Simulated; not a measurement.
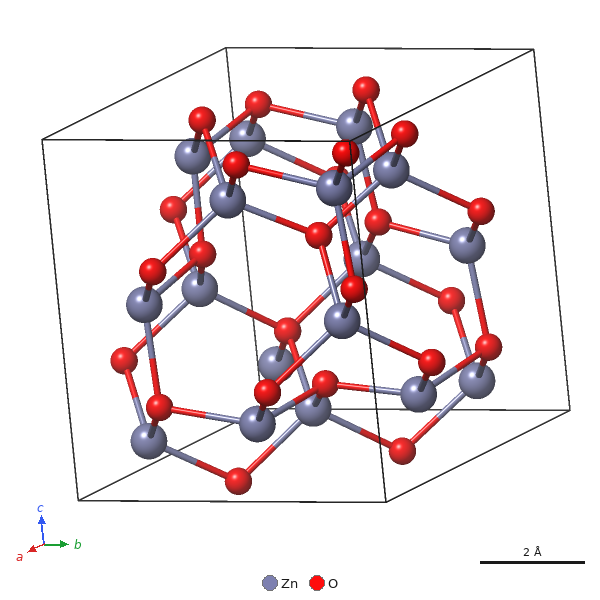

The image is a ball-and-stick drawing of a crystal, viewed slightly off an axis. The edges of the supercell are marked. The host is ZnO, in a cell of 36 sites, and the cell carries a charge of -2.

Name the defect and give its surroundings.

Answer. A zinc vacancy. Around the empty site lie four O at about 2.1 to 2.4 Å.

Computational set-up: unnamed code, DFT PBE, scalar-relativistic, plane waves, PAW, a 420 eV plane-wave basis, a 2×2×2 sampling of the Brillouin zone, Gaussian smearing of 0.01 eV, collinear spins.

Does the cell have a net magnetic moment?

Answer. No net moment in this solution.

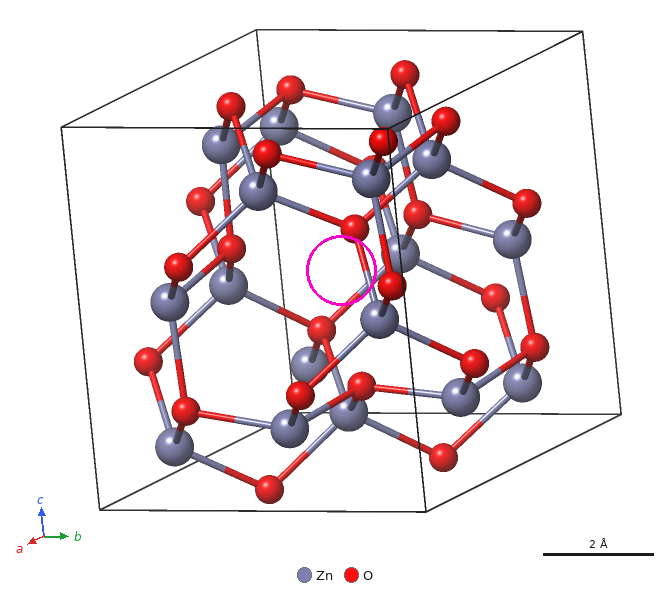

The same cell with a ring at the defect's site.

The atoms were relaxed in the host's cell with DFT PBE, scalar-relativistic, plane waves, PAW.

The PBE relaxation behind this (35 atoms in its input) took 76 s on 4 threads of Intel Xeon Platinum 8375C (Ice Lake), with a peak memory of 2.1 GiB. The machine was shared, and the program was a development build.
